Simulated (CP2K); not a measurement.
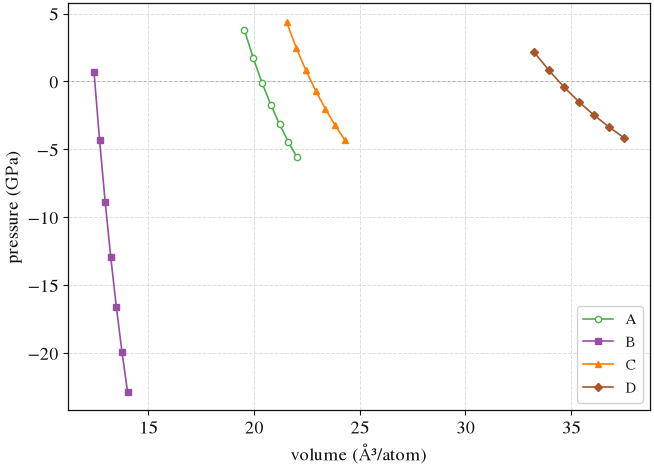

The plot gives the computed pressure against volume, with one curve for each compound, for BaO, LaBi, SnAs and ZrC (all in space group Fm-3m (No. 225)). The labels are replaced by letters.

Computed with CP2K 2026.2: DFT in Gaussian orbitals with a plane-wave density, no spin polarisation; energies at scaled volumes of the given cell, shape and fractions fixed, counted from the fit's minimum, third-order Birch-Murnaghan fit. Level: LDA.

| setting | value |
| --- | --- |
| occupations | Fermi–Dirac |
| potentials | GTH PADE with UZH TZVP basis |

Q: Which letter stands for which compound?

A: A: BaO; B: ZrC; C: SnAs; D: LaBi.

Caveats: the fit and the printed pressures may not fully agree, or the minimum may lie near the end of the range (ZrC); spin-orbit coupling left out, heavy elements (LaBi).

Cost: 4 timed runs behind this (LDA equation of state; inputs of 2 atoms) took 72 s to 11 min of wall time each, on 2 threads of Arm Neoverse V1 or Arm Neoverse V2. The hosts were shared, so the times are rough.
